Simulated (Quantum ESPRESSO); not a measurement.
## A series of single points on NaMgF₃

System: NaMgF₃ (5 atoms in the cell).
Method: Kohn-Sham DFT of a periodic cell, PBE, SSSP 1.3 efficiency PBE, no spin polarisation (Quantum ESPRESSO 7.5).

The 7 runs differ only in the geometry, by an even scaling of the cell at fixed fractional positions. The structure derives from a Materials Project entry.

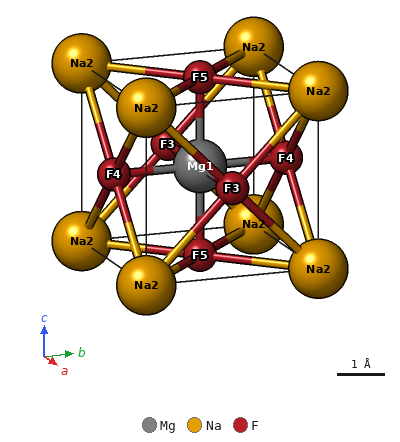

Figure 1. The structure of run 4 (ball-and-stick view of the cell of the calculation, seen slightly off an axis; atoms are numbered from 1 in the order of the input).

**The input of run 4**
```
&CONTROL
  calculation = 'scf'
  prefix = 'pwscf'
  outdir = './tmp'
  pseudo_dir = './pseudo'
  tprnfor = .true.
  tstress = .true.
  disk_io = 'low'
/
&SYSTEM
  ibrav = 0
  nat = 5
  ntyp = 3
  ecutwfc = 55
  ecutrho = 440
  nbnd = 24
  occupations = 'smearing'
  smearing = 'fd'
  degauss = 0.00367493
/
&ELECTRONS
  conv_thr = 1d-09
  electron_maxstep = 120
  mixing_beta = 0.5
/
ATOMIC_SPECIES
Mg    24.3050 Mg.pbe-n-kjpaw_psl.0.3.0.UPF
Na    22.9898 na_pbe_v1.5.uspp.F.UPF
F     18.9984 f_pbe_v1.4.uspp.F.UPF
CELL_PARAMETERS angstrom
   3.9508390000    0.0000000000    0.0000000000
   0.0000000000    3.9508390000    0.0000000000
   0.0000000000    0.0000000000    3.9508390000
ATOMIC_POSITIONS crystal
Mg     0.5000000000    0.5000000000    0.5000000000
Na     0.0000000000    0.0000000000    0.0000000000
F      0.0000000000    0.5000000000    0.5000000000
F      0.5000000000    0.0000000000    0.5000000000
F      0.5000000000    0.5000000000    0.0000000000
K_POINTS automatic
7 7 7 0 0 0
```

**File pp_density.in of run 4**
```
&INPUTPP
  prefix = 'pwscf'
  outdir = './tmp'
  filplot = 'density.dat'
  plot_num = 0
/
&PLOT
  nfile = 1
  filepp(1) = 'density.dat'
  iflag = 3
  output_format = 6
  fileout = 'density.cube'
/
```

**File pp_potential.in of run 4**
```
&INPUTPP
  prefix = 'pwscf'
  outdir = './tmp'
  filplot = 'potential.dat'
  plot_num = 11
/
&PLOT
  nfile = 1
  filepp(1) = 'potential.dat'
  iflag = 3
  output_format = 6
  fileout = 'potential.cube'
/
```

Command:
```bash
OMP_NUM_THREADS=1 pw.x -in pw.in > pw.out
OMP_NUM_THREADS=1 pp.x -in pp_density.in > pp_density.out
OMP_NUM_THREADS=1 pp.x -in pp_potential.in > pp_potential.out
```

Lattice vectors (Å) and fractional positions of run 4:
```
   3.950839    0.000000    0.000000
   0.000000    3.950839    0.000000
   0.000000    0.000000    3.950839
Mg  0.500000  0.500000  0.500000
Na  0.000000  0.000000  0.000000
F   0.000000  0.500000  0.500000
F   0.500000  0.000000  0.500000
F   0.500000  0.500000  0.000000
```

Run 6 has the same physical settings and fractional positions; its lattice vectors (Å) are:
```
   4.002830    0.000000    0.000000
   0.000000    4.002830    0.000000
   0.000000    0.000000    4.002830
```

**Results, with one run withheld**

| run | volume per atom (Å³) | free energy per atom, from the lowest run given (meV) | pressure (GPa) | gap on the mesh (eV) |
| --- | --- | --- | --- | --- |
| 1 | 11.594 | 11.67 | 5.18 | 6.25 |
| 2 | 11.840 | 5.14 | 3.30 | 6.15 |
| 3 | 12.087 | 1.35 | 1.62 | 6.05 |
| 4 | 12.334 | 0.00 | 0.11 | 5.96 |
| 5 | 12.581 | 0.86 | −1.24 | 5.87 |
| 6 | 12.827 | ? | ? | ? |
| 7 | 13.074 | 8.31 | −3.55 | 5.69 |

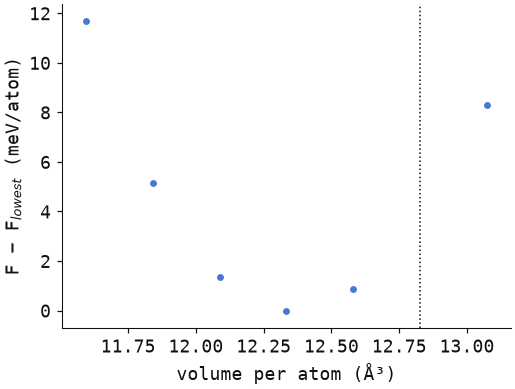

Figure 2. Free energy per atom of the runs given; the dotted line marks run 6.

Fit the runs given and predict run 6.

A cubic polynomial in V^(−2/3) (the Birch–Murnaghan form), fitted to the 6 runs given, misses them by at most 0.01 meV per atom. With x = V^(−2/3) − 0.18833 Å⁻², it reads F = 0.25674 + 433.51 x + 1.764e+05 x² + 2.0412e+05 x³ (meV per atom). At run 6 it gives 3.69 meV per atom, and the run itself gives 3.69. The slope of the fit gives a pressure −dF/dV of −2.44 GPa there, and the run prints −2.46 GPa. The fit has its minimum at 12.356 Å³ per atom, where V d²F/dV² gives 70.9 GPa: the bulk modulus at this level, since symmetry fixes the shape and the positions. The gap on the mesh goes, without turning, from 6.25 eV in run 1 to 5.69 eV in run 7; run 6 has 5.78 eV. These are gaps of this functional on this mesh, which can miss the band edges; they aren't the measured gap.

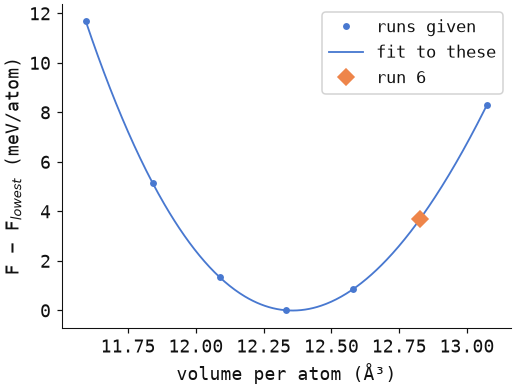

Figure 3. The fit and the withheld run.

**Some lines of the output (run 6)**
```
[...]
     number of k points=    20  Fermi-Dirac smearing, width (Ry)=  0.0037
     total energy              =    -275.35602732 Ry
     total energy              =    -275.49766984 Ry
     total energy              =    -275.51221706 Ry
     total energy              =    -275.51327432 Ry
     total energy              =    -275.51328950 Ry
     total energy              =    -275.51329122 Ry
     total energy              =    -275.51329151 Ry
     total energy              =    -275.51329155 Ry
     the Fermi energy is     3.2434 ev
!    total energy              =    -275.51329156 Ry
     The total energy is F=E-TS. E is the sum of the following terms:
     Computing stress (Cartesian axis) and pressure
          total   stress  (Ry/bohr**3)                   (kbar)     P=      -24.60
```

Time and hardware: 6 timed runs behind this (PBE single point; inputs of 5 atoms) needed 24 s of wall time each, on one thread of Arm Neoverse V1. The hosts were shared with other jobs.
